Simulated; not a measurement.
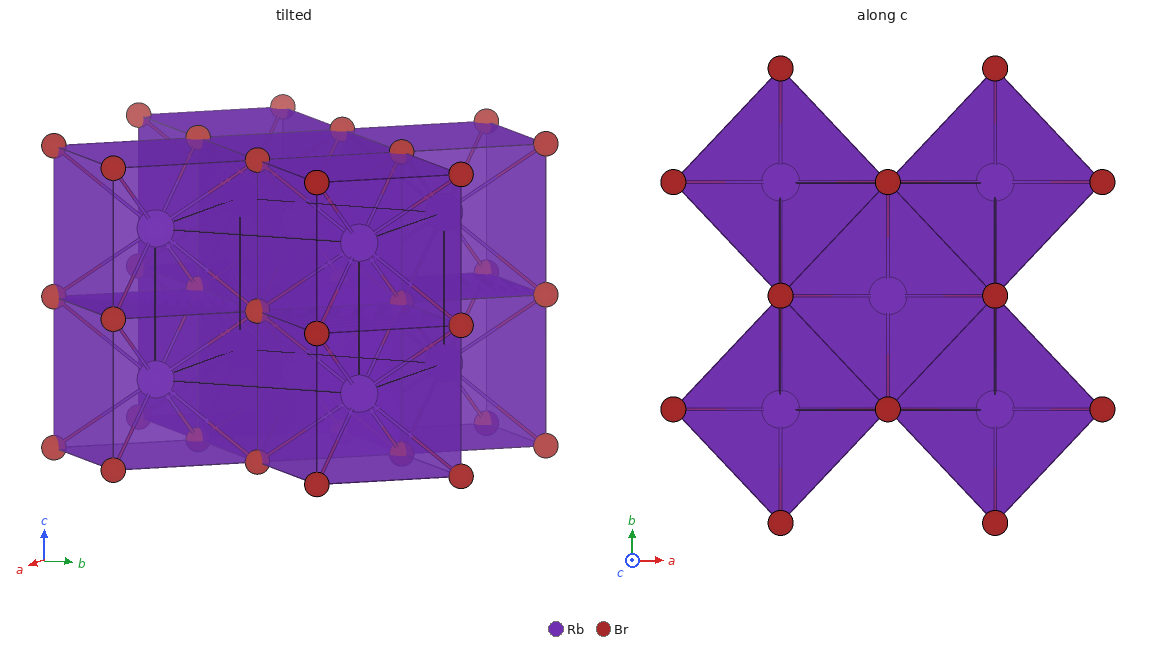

View slightly off an axis and along the c axis, drawn as a polyhedral model. One conventional unit cell is framed, with atoms on its boundary repeated. Some neighbours outside the box are added.

RbBr, space group Cmmm (No. 65), a = 5.665 Å, b = 6.001 Å, c = 4.124 Å, α = 90.00°, β = 90.00°, γ = 90.00°. It goes back to a structure listed in the Materials Project. The cell was then strained or its atoms displaced on purpose. An electronic-structure calculation with the program was run on it.

This one geometry was computed with an electronic-structure code (DFT, plane waves, PAW) at three levels of theory: HSE06, r2SCAN and PBE. It was relaxed with r2SCAN and then strained.

Q: How does the band gap change with the level of theory?

A: PBE: a gap of 4.09 eV, indirect; r2SCAN: a gap of 4.84 eV, indirect; HSE06: a gap of 5.27 eV, indirect.

Q: Collect the results in a table.

A:
| level | cutoff (eV) | k-mesh of the run's cell | gap (eV) | pressure (GPa) |
| --- | --- | --- | --- | --- |
| HSE06 | 420 | 4×4×4 | 5.27 | 0.6 |
| r2SCAN | 500 | 6×6×6 | 4.84 | 0.1 |
| PBE | 420 | 6×6×6 | 4.09 | 0.9 |

Gaps are taken on the k-mesh or band path of each run.

Wall-clock times with 2 atoms in the input: PBE single point, 1.3 s; r2SCAN single point, 3.1 s; HSE06 single point, 16 s. They ran on 4 threads of Arm Neoverse V1. The times give a sense of scale, and aren't a controlled comparison. The hosts were shared, and the program was a development build.
